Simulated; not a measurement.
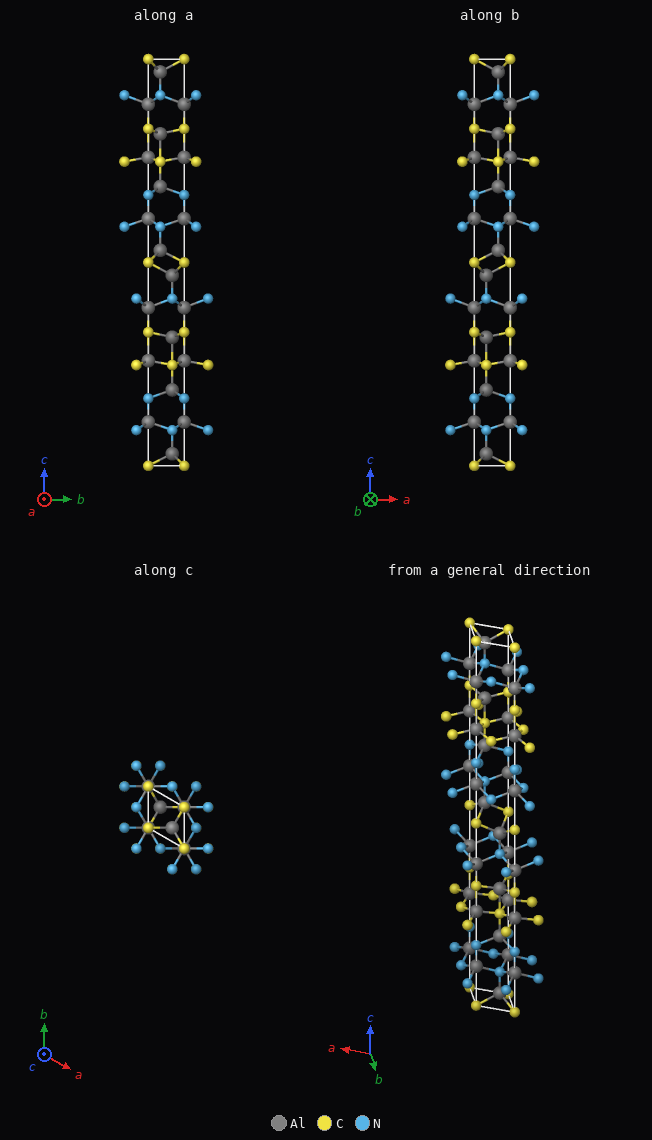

We look at a ball-and-stick model of the crystal along the a axis, along the b axis, along the c axis and from a general direction. The conventional unit cell is outlined; an atom on or near a face, edge or corner is repeated at each equivalent position. Some atoms of the next cells are drawn as well.

Bond cut-offs: Al–C up to 2.45 Å, Al–N up to 2.49 Å (cut-off distances).

The composition is Al7C3N3.

Q: To which atoms is each N bonded?

A: Each N has four Al in a distorted tetrahedral arrangement.

Q: Is the bonded network molecular, chain-like, layered or three-dimensional?

A: The bonds build a three-dimensional framework.

The cell started as a structure as deposited in the Crystallography Open Database. The atoms were relaxed in a fixed cell with DFT, PBE, plane-wave PAW, scalar-relativistic.

At this level of theory the cell isn't at rest (compressed, at 5 GPa), so its distances can differ from those at equilibrium, the more so the softer the solid.

A run of the calculation behind this (26 atoms in its input) needed 2.6 min of wall time on one thread of Intel Xeon Platinum 8488C (Sapphire Rapids). The host was shared with other jobs. The program was a development build.
